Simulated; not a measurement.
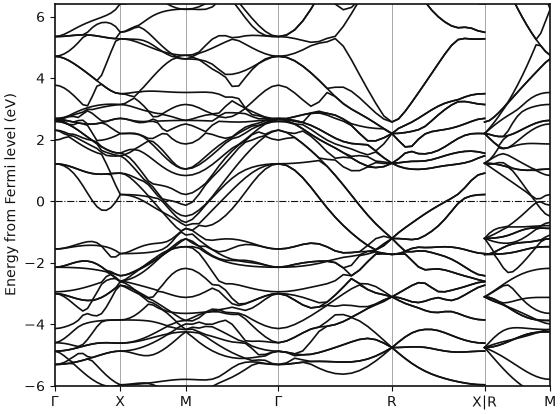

Band structure. Energies are counted from the Fermi level.

Which Bravais lattice do the labels of the path belong to?

Answer. A simple cubic lattice: the path Γ–X–M–Γ–R–X|R–M runs through the special points of its Brillouin zone.

This input was run:

```
crystal:
  lattice:
    - [4.9064535175, 0.0, 0.0]
    - [0.0, 4.9064535175, 0.0]
    - [0.0, 0.0, 4.9064535175]
  atoms:
    - { symbol: Si, position: [0.0, 0.0, 0.0] }
    - { symbol: Si, position: [0.5, 0.5, 0.5] }
    - { symbol: Mo, position: [0.25, 0.0, 0.5] }
    - { symbol: Mo, position: [0.5, 0.75, 0.0] }
    - { symbol: Mo, position: [0.75, 0.0, 0.5] }
    - { symbol: Mo, position: [0.5, 0.25, 0.0] }
    - { symbol: Mo, position: [0.0, 0.5, 0.75] }
    - { symbol: Mo, position: [0.0, 0.5, 0.25] }
basis:
  ecutwfc: 420
kpoints:
  mp_grid: { grid: [8, 8, 8] }
  band_path:
    path:
      - [[0.0, 0.0, 0.0], [0.0, 0.5, 0.0], [0.5, 0.5, 0.0], [0.0, 0.0, 0.0], [0.5, 0.5, 0.5], [0.0, 0.5, 0.0]]
      - [[0.5, 0.5, 0.5], [0.5, 0.5, 0.0]]
    npoints: 14
hamiltonian:
  xc: pbe
scf:
  occupations: { method: gaussian, width: 0.1 }
  n_extra_bands: 20
output:
  forces: true
  stress: true
  eigenvalues: true
  populations: true
  dos: { projected: true, de: 0.02, nscf_kmesh: { grid: [12, 12, 12] } }
  bader: true
  write_density: true
  write_potential: true
  elf: true
  volumetric_format: npy
```

Run as:
```bash
dft run input.yaml --threads 2 --pin off --max-ram 5120MiB --backend cpu --events-out ev --progress --plain --runs-dir out
```

Metal, semiconductor or insulator?

Answer. A metal: 5 bands cross the Fermi level along this path.

On which lines of the path do bands cross the Fermi level?

Answer. Bands cross the Fermi level on every line of the path.

Which levels at M lie nearest to the Fermi level?

Answer. At M the nearest levels lie 0.13 eV below and 0.22 eV above the Fermi level.

Cost: the PBE single point behind this (8 atoms in its input) took 32 s (wall time) on 2 threads of Intel Xeon 6975P-C (Granite Rapids), with a peak memory of 0.73 GiB. The host was shared, so the time is rough. The program was a development build.
